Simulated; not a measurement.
# Run report: Si$_{24}$CO (charge −1), single-point calculation

- system: Si$_{24}$CO (slab, 26 atoms in the cell, total charge −1)
- method: DFT, PBE, plane waves, PAW

The structure derives from an entry of the Crystallography Open Database.

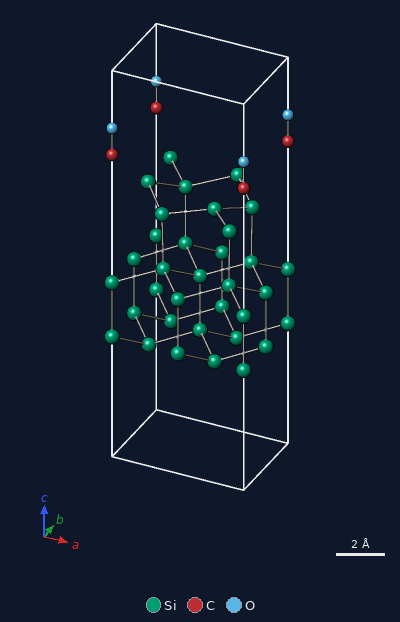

*The structure (ball-and-stick view of the cell of the calculation, with the vacuum cut short, seen slightly off an axis). An atom can appear more than once, as a periodic image.*

Near neighbours in the periodic cell (some may lie outside the picture): Si has 3 Si at 2.32 to 2.38 Å; Si has 4 Si at 2.32 to 2.48 Å; C has 1 O at 1.16 Å; O has 1 C at 1.16 Å.

Input
```yaml
crystal:
  lattice:
    - [7.7354121493, 0.0, 0.0]
    - [-3.8677060746, 6.69906343, 0.0]
    - [0.0, 0.0, 27.2554297684]
  atoms:
    - { symbol: Si, position: [0.6666666667, 0.3333333333, 0.3118644641] }
    - { symbol: Si, position: [0.6666666667, 0.8333333333, 0.3118644641] }
    - { symbol: Si, position: [0.1666666667, 0.3333333333, 0.3118644641] }
    - { symbol: Si, position: [0.1666666667, 0.8333333333, 0.3118644641] }
    - { symbol: Si, position: [0.5, 0.5, 0.3408308831] }
    - { symbol: Si, position: [0.5, 0.0, 0.3408308831] }
    - { symbol: Si, position: [0.0, 0.5, 0.3408308831] }
    - { symbol: Si, position: [0.0, 0.0, 0.3408308831] }
    - { symbol: Si, position: [0.0, 0.5, 0.4277301398] }
    - { symbol: Si, position: [0.0, 0.0, 0.4277301398] }
    - { symbol: Si, position: [0.5, 0.5, 0.4277301398] }
    - { symbol: Si, position: [0.5, 0.0, 0.4277301398] }
    - { symbol: Si, position: [0.8329140839, 0.6658281679, 0.4552043637] }
    - { symbol: Si, position: [0.8329140839, 0.1670859161, 0.4552043637] }
    - { symbol: Si, position: [0.3333333333, 0.6666666667, 0.4583709179] }
    - { symbol: Si, position: [0.3341718321, 0.1670859161, 0.4552043637] }
    - { symbol: Si, position: [0.3333333333, 0.6666666667, 0.5494050588] }
    - { symbol: Si, position: [0.3246841128, 0.1623420564, 0.5430262907] }
    - { symbol: Si, position: [0.8376579436, 0.6753158872, 0.5430262907] }
    - { symbol: Si, position: [0.8376579436, 0.1623420564, 0.5430262907] }
    - { symbol: Si, position: [0.1632662147, 0.8367337853, 0.5740776866] }
    - { symbol: Si, position: [0.1632662147, 0.3265324294, 0.5740776866] }
    - { symbol: Si, position: [0.6734675706, 0.8367337853, 0.5740776866] }
    - { symbol: Si, position: [0.6666666667, 0.3333333333, 0.5571897323] }
    - { symbol: C, position: [0.0, 0.0, 0.6334783761] }
    - { symbol: O, position: [0.0, 0.0, 0.675882771] }
basis:
  xc_grid: 3
kpoints:
  mp_grid: { grid: [6, 6, 1] }
hamiltonian:
  xc: pbe
scf:
  occupations: { method: gaussian, width: 0.05 }
output:
  forces: true
  eigenvalues: true
efield:
  axis: 3
  dipole_correction: true
  ramp_width: 0.04
accuracy: low
total_charge: -1
```

Machine: 4 threads of Intel Xeon @ 2.50GHz (Skylake/Cascade Lake), 32 GiB of memory available, shared host.

Launched with:
```bash
dft run input.yaml --threads 4 --pin off --max-ram 10240MiB --backend cpu --events-out ev --progress --plain --runs-dir out
```

What the program printed
```
Error: efield: with total_charge ≠ 0 without external_charges — the saw-weighted dipole of a charged cell depends on the ramp position (the isolated-slab reference a dipole correction restores does not exist for a charged slab), so the field energy is ill-defined under the jellium convention; neutralise the cell or drop the efield: block, which crystal.periodic lets a charged slab do
```

What the run reported

- outcome: refused by the program

What went wrong

Settings chosen away from the usual ones: accuracy set to low; basis.xc_grid set to 3; total_charge set to -1; basis.ecutwfc removed. The program refused the input: “efield: with total_charge ≠ 0 without external_charges — the saw-weighted dipole of a charged cell depends on the ramp position (the isolated-slab reference a dipole correction restores does not exist for a charged slab), so the field energy is ill-defined under the jellium convention …” The input asks for low accuracy.

Cost: the run behind this (26 atoms in its input) lasted 0.03 s of wall time on 4 threads of Intel Xeon Platinum 8259CL (Skylake/Cascade Lake). The machine was shared, and the program was a development build.
